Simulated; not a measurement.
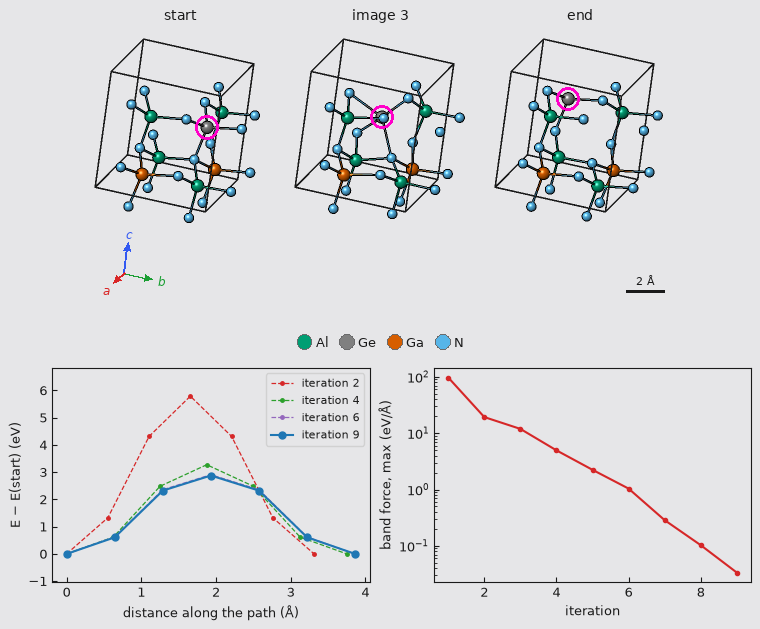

NEB run on a defect cell of composition Al4Ga2GeN8 (15 atoms in the cell). Images are numbered from 0 (start) to 6 (end). The plot follows the band through its iterations. The picture is a ball-and-stick view of the simulation cell (origin moved), seen slightly off an axis. The moving atom is ringed, with any periodic copies. Bonds to atoms that aren't drawn are left out.

The calculation used an electronic-structure code, DFT PBE, scalar-relativistic, plane waves, PAW. Settings: plane-wave cutoff 420 eV; k-point mesh 3 × 3 × 3; Gaussian smearing 0.02 eV; 5 movable images; climbing image.

Did the band converge, and can the barrier be trusted?

The result isn't final. The band hadn't converged when the run stopped after 9 iterations. The largest component of the band force went from 98 to 0.034 eV/Å. The barrier read from it is provisional, though the highest image hardly moved in the last two iterations. The first iteration put the highest image at 22.26 eV. The barrier is about 2.88 eV in both directions, with image 3 at the top; the ends have the same energy.

Limits of the set-up: the periodic images lie only 6.3 Å apart, so the values are limited by the cell's size.

The run took 5.1 min on 4 threads of Arm Neoverse V2 (shared host), peak memory 1.3 GiB.
